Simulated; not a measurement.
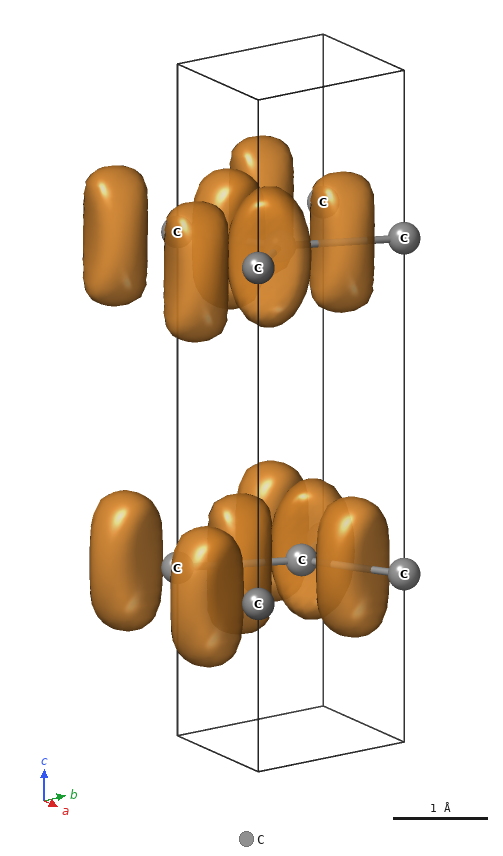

Figure 1: C. Isosurface of the ELF at 0.75 (orange), seen slightly off an axis. Core shells and regions of very low density are left out. Sticks mark near contacts.

Space group P6₃/mmc; a structure from a database of computed crystals, not necessarily the ambient phase.

Level of theory: DFT PBEsol, scalar-relativistic, plane waves, PAW.

In a PAW calculation such maps are meaningful between the atoms, not at the nuclei.

Where are the electrons localised?

Answer. The surface consists of six regions between bonded C–C atoms, counted in one cell of 4 atoms. Regions shared between cells count once. Profiles from the grid: C–C (1.42 Å): the ELF peaks at about 0.95 between the atoms.

Time and hardware: a run of the PBEsol cell relaxation behind this (4 atoms in its input) took 97 s (wall time) on one thread of Arm Neoverse V1, with a peak memory of 0.37 GiB. The host was shared, and the program was a development build.
